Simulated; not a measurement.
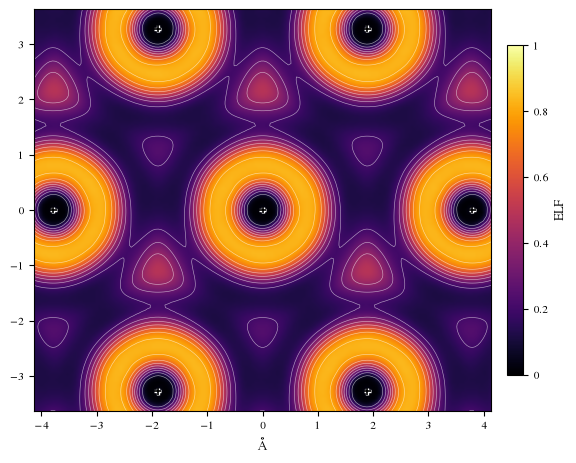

The ELF on a plane through atoms (crosses mark nuclei in the plane).

Computed with an electronic-structure code, DFT PBE, scalar-relativistic, plane waves, PAW.

Candidates:
A. MnSi, a = 4.52 Å, b = 4.52 Å, c = 4.52 Å, α = 90.00°, β = 90.00°, γ = 90.00°. Space group P2₁3; spin-polarised.
B. LaAg, a = 3.67 Å, b = 3.67 Å, c = 3.67 Å, α = 90.00°, β = 90.00°, γ = 90.00°. Space group Pm-3m; changed on purpose from its base cell (volume × 0.88); computed pressure about 9 GPa in this cell.
C. La, a = 3.79 Å, b = 3.79 Å, c = 6.11 Å, α = 90.00°, β = 90.00°, γ = 120.00°. Space group P6₃/mmc.

> Which candidate gave the map?

Candidate C: La on the (001) plane of the conventional cell, which holds La.

Cost: 3 timed runs behind this (inputs of 2 to 8 atoms) took 12 s to 4.8 min of wall time each, on 1 to 2 threads of Arm Neoverse N1 or Arm Neoverse V1. The hosts were shared, so the times are rough. The program was a development build.
